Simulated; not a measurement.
FeCo₃

```
CELL_PARAMETERS angstrom
2.45908 0.00000 0.00000
0.00000 2.45908 0.00000
0.00000 0.00000 7.02537
ATOMIC_POSITIONS crystal
Fe 0.00000 0.00000 0.00000
Co 0.50000 0.50000 0.74339
Co 0.00000 0.00000 0.50000
Co 0.50000 0.50000 0.25661
```

Space group P4/mmm; a cell that goes back to a database of computed crystals (as listed there, or changed since), not necessarily the ambient phase; spin-polarised.

Theory: DFT PBEsol, scalar-relativistic, plane waves, PAW.

Core electrons are frozen (PAW), and the valence fields are smoothed inside the atomic spheres.

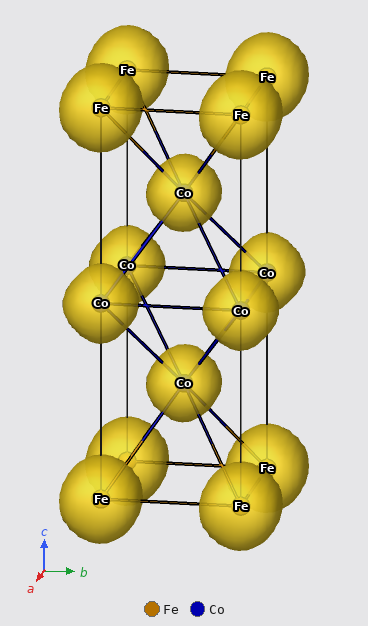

Figure 1. Isosurface of the spin density (up minus down) at +0.3 e/Å³ (yellow), seen slightly off an axis. Sticks mark near contacts.

Question: Describe the spin distribution.

Answer: The largest spin moments sit on Fe: +2.4 μB; Co: +1.7 μB (×3) in one cell of 4 atoms: parallel moments (a ferromagnetic arrangement) in this solution. The cell of the calculation (4 atoms) carries 7.2 μB of net spin moment.

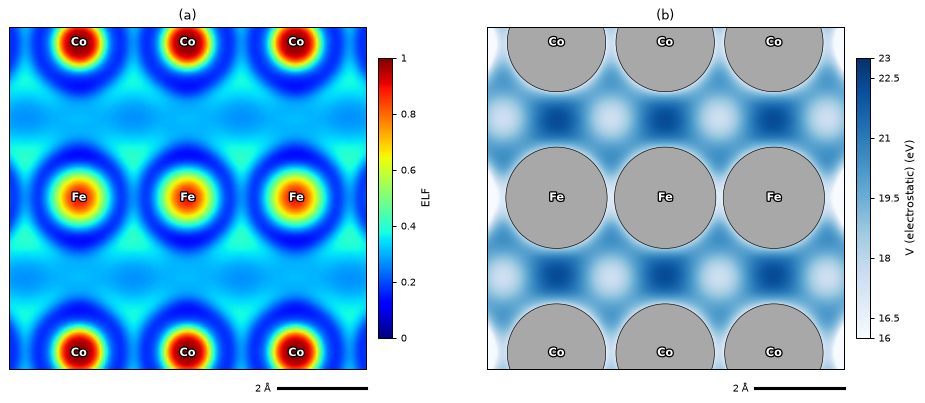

Figure 2. (a) electron localisation function; (b) electrostatic potential (local pseudopotential plus Hartree) felt by an electron on the (010) plane of the conventional cell. Grey discs cover the atomic cores in the potential map.

Question: What does the map show?

Answer: The plane passes through Fe and Co nuclei.
Co–Co (2.46 Å): the ELF is about 0.25 at the midpoint (no localised pair shows between them).
Fe–Fe (2.46 Å): the ELF is about 0.25 at the midpoint (no localised pair shows between them).
The features right at Fe and Co lie inside the PAW spheres, where the map follows smoothed inner orbitals and isn't to be read closely.
Outside the cores the potential energy rises away from the atoms and is highest about 1.7 Å from the nearest atoms; its zero is arbitrary.

Question: Does the calculation make it a metal, or give it a gap?

Answer: It is metallic or semimetallic at this level of theory: no gap opens.

Timing: the PBEsol single point behind this (4 atoms in its input) took 2 min of wall time on one thread of Intel Xeon Platinum 8488C (Sapphire Rapids), with a peak memory of 1.1 GiB. Command: `dft run input.yaml --threads 1 --pin off --max-ram 2560MiB --backend cpu --events-out ev --progress --plain --runs-dir out`. The host was shared with other jobs. The program was a development build.
